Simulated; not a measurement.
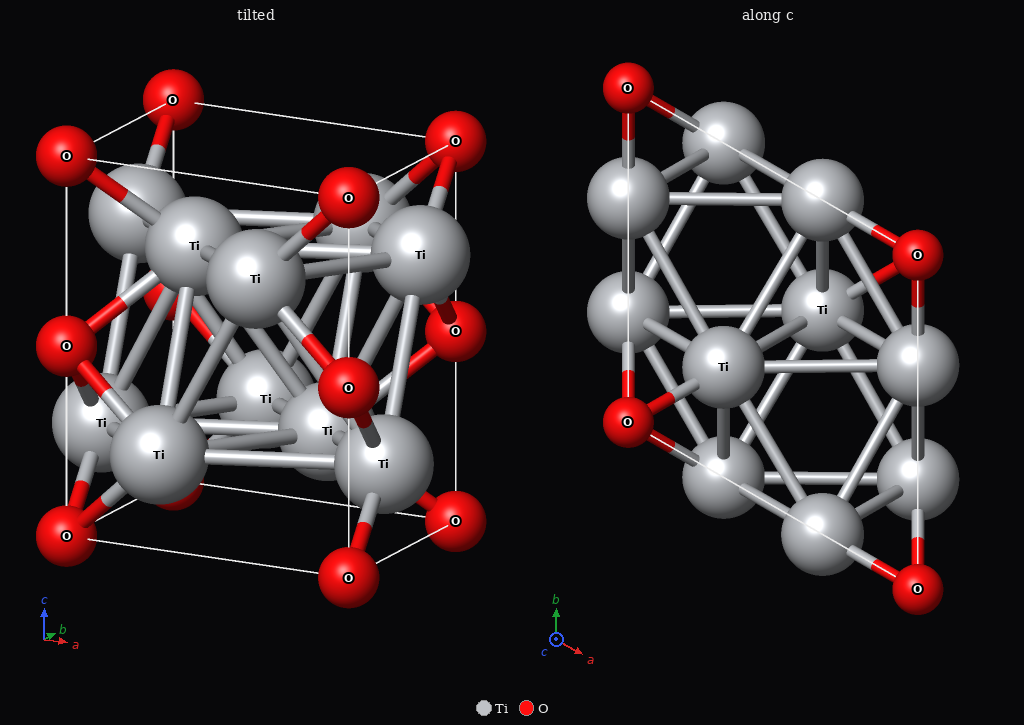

View slightly off an axis and along the c axis, drawn as a ball-and-stick model. The parallelepiped is the conventional unit cell. Cell: a = 5.13 Å, b = 5.13 Å, c = 4.90 Å, α = 90.00°, β = 90.00°, γ = 120.00°.

Its origin is a structure listed in the Materials Project. Earlier steps of the study, as a rule a relaxation of our own, may have changed the cell and positions, so they can lie some per cent off the listed ones. It went into a calculation with the program.

Notes on the structure:

Chemical formula Ti3O. It takes space group P6_3/mcm (No. 193) on a primitive hexagonal lattice. The cell has 8 atoms, namely 6 Ti, 2 O. Coordination numbers (contacts within bonding distance): Ti 14 and O 6.

Electronic-structure method: unnamed code, DFT r2SCAN, scalar-relativistic, plane waves, PAW. Parameters: a cutoff energy of 500 eV, a 12×12×8 sampling of the Brillouin zone, Gaussian smearing of 0.1 eV, no spin polarisation.

Metal or not?

A metal: bands cross the Fermi level.

What charge does Bader's analysis assign to each element?

Ti +0.48 e; O -1.45 e.

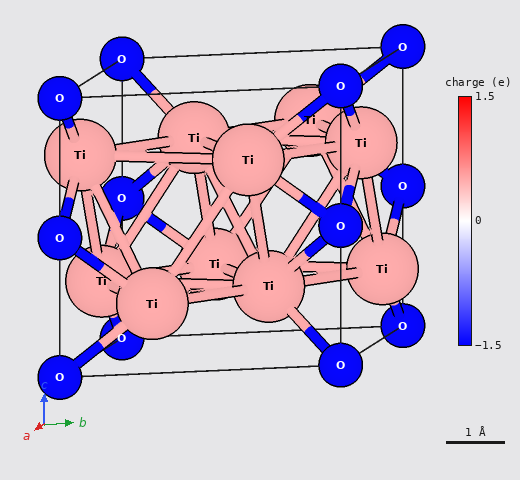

The atoms coloured by those charges. The run's cell of 8 atoms is drawn.

Do the forces and the stress vanish for this geometry?

No. The largest force is 0.17 eV/Å, on Ti. The pressure is -2.0 GPa, so the cell would contract. The stress isn't hydrostatic: its largest component is 3.0 GPa in size.

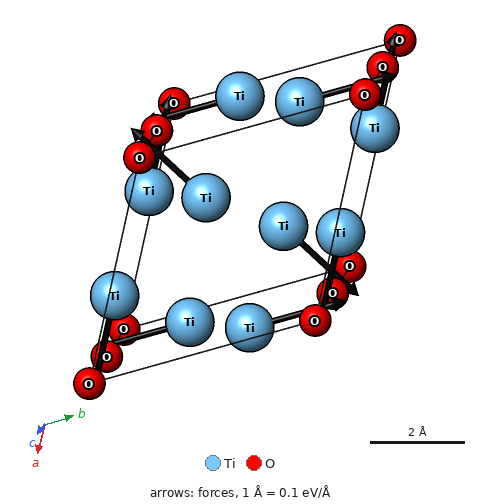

The forces as arrows. The run's cell of 8 atoms is drawn.

Timing: the r2SCAN single point behind this (8 atoms in its input) took 4.4 min on one thread of Arm Neoverse V2, with a peak memory of 1.2 GiB. The command was `dft run input.yaml --threads 1 --pin off --max-ram 2560MiB --backend cpu --events-out ev --progress --plain --runs-dir out`. The host was shared, so the time is rough. The program was a development build.
